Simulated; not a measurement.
**TiCl3 (slab): density, localisation and related maps**

The calculation's input:

```
crystal:
  lattice:
    - [6.2110569288, 0.0, 0.0]
    - [-3.1055284644, 5.3789330847, 0.0]
    - [0.0, 0.0, 24.8897692767]
  atoms:
    - { symbol: Cl, position: [0.0, 0.3127467296, 0.3013286269] }
    - { symbol: Cl, position: [0.6872532704, 0.6872532704, 0.3013286269] }
    - { symbol: Cl, position: [0.3127467296, 0.0, 0.3013286269] }
    - { symbol: Ti, position: [0.0, 0.0, 0.3580918764], spin: 0.14 }
    - { symbol: Cl, position: [0.6872532704, 0.0, 0.4148551258] }
    - { symbol: Cl, position: [0.0, 0.6872532704, 0.4148551258] }
    - { symbol: Cl, position: [0.3127467296, 0.3127467296, 0.4148551258] }
    - { symbol: Ti, position: [0.0, 0.0, 0.4716183753], spin: 0.14 }
    - { symbol: Cl, position: [0.0, 0.3127467296, 0.5283816247] }
    - { symbol: Cl, position: [0.6872532704, 0.6872532704, 0.5283816247] }
    - { symbol: Cl, position: [0.3127467296, 0.0, 0.5283816247] }
    - { symbol: Ti, position: [0.0, 0.0, 0.5851448742], spin: 0.14 }
    - { symbol: Cl, position: [0.6872532704, 0.0, 0.6419081236] }
    - { symbol: Cl, position: [0.0, 0.6872532704, 0.6419081236] }
    - { symbol: Cl, position: [0.3127467296, 0.3127467296, 0.6419081236] }
    - { symbol: Ti, position: [0.0, 0.0, 0.6986713731], spin: 0.14 }
basis:
  ecutwfc: 420
kpoints:
  mp_grid: { grid: [6, 6, 1] }
hamiltonian:
  xc: pbe
  dispersion: d3bj
scf:
  occupations: { method: gaussian, width: 0.1 }
output:
  forces: true
  eigenvalues: true
  populations: true
  write_density: true
  write_potential: true
  elf: true
  volumetric_format: npy
magnetization:
  spin_polarized: true
relax:
  adjacent_minimum: "off"
  f_tol: 0.02
  max_steps: 60
efield:
  axis: 3
  dipole_correction: true
  ramp_width: 0.04
checkpoint:
  read: start.run
  write: ck
  compress: false
  write_wavefunctions: false
  write_every: 100000
```

Command:

```sh
dft run input.yaml --threads 2 --pin off --max-ram 5120MiB --backend cpu --events-out ev --progress --plain --runs-dir out
```

The fields are those of the run's last geometry, not of the input's.

The program warned that a starting moment wasn't kept; spin-polarised.

Method: DFT PBE+D3(BJ), scalar-relativistic, plane waves, PAW.

The density is the valence pseudo-density of a PAW calculation; it isn't the true density close to the nuclei.

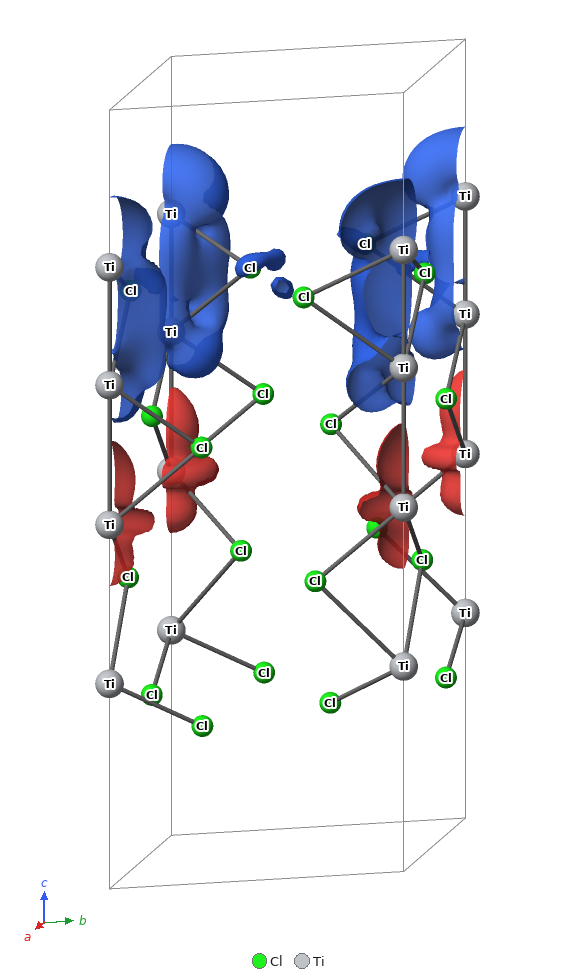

Figure 1. Isosurfaces of the spin density at +0.03 (blue) and −0.03 e/Å³ (red), seen slightly off an axis. Sticks mark near contacts.

Which atoms carry the moments, and with what signs?

Answer. The spin density sits on Ti: +1.0 μB and +0.6 μB in one cell of 16 atoms, with smaller moments on other sites: Ti (up to −0.28 μB): parallel moments on the main sites in this solution. The cell of the calculation (16 atoms) carries 2.0 μB of net spin moment.

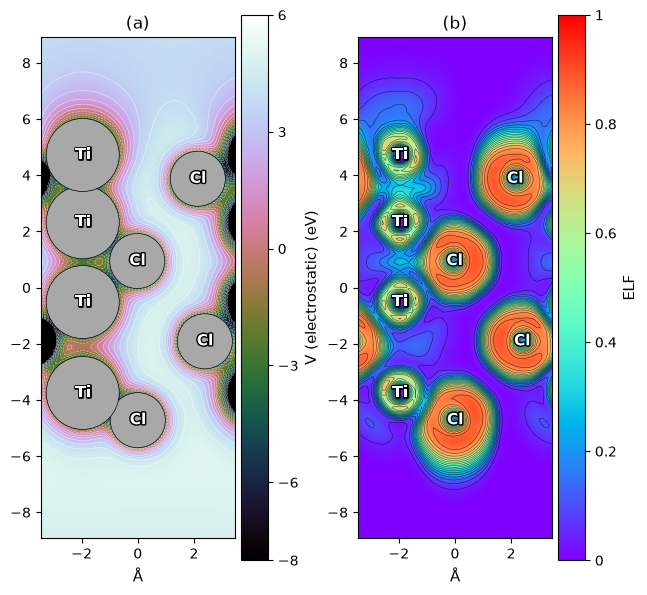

Figure 2. (a) electrostatic potential (local pseudopotential plus Hartree) felt by an electron; (b) electron localisation function on the (100) plane of the calculation cell, a cut from vacuum to vacuum. Grey discs cover the atomic cores in the potential map.

Read the bonding off the picture.

Answer. The plane passes through Cl and Ti nuclei. Ti–Cl (2.19 Å): the ELF peaks at about 0.85 in the valence shell of Cl, 0.8 Å from its nucleus, and is about 0.45 at the midpoint. Ti–Ti (2.40 Å): the ELF is about 0.30 at the midpoint. Ti–Cl (2.38 Å): the ELF peaks at about 0.85 in the valence shell of Cl, 0.8 Å from its nucleus, and is about 0.40 at the midpoint. Ti–Cl (2.43 Å): the ELF peaks at about 0.85 in the valence shell of Cl, 0.8 Å from its nucleus, and is about 0.40 at the midpoint. The features right at Ti lie inside the PAW spheres, where the map follows smoothed inner orbitals and isn't to be read closely.

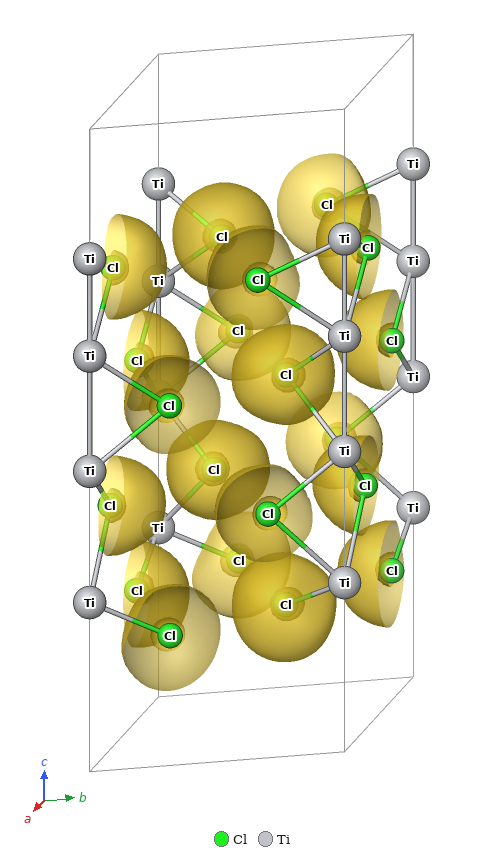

Figure 3. Isosurface of the electron localisation function at 0.7 (yellow), seen slightly off an axis. Core shells and regions of very low density are left out. Sticks mark near contacts.

Identify the bonds, lone pairs and shells in this picture.

Answer. At this value the surface marks out twelve regions wrapped around Cl (the valence shell of each), counted in one cell of 16 atoms. Counts are for one cell; the picture repeats the cell along the surface.

Timing: the PBE+D3(BJ) relaxation behind this (16 atoms in its input) took 8.1 min of wall time on 2 threads of Intel Xeon Platinum 8488C (Sapphire Rapids), with a peak memory of 1.8 GiB. The host was shared, and the program was a development build.
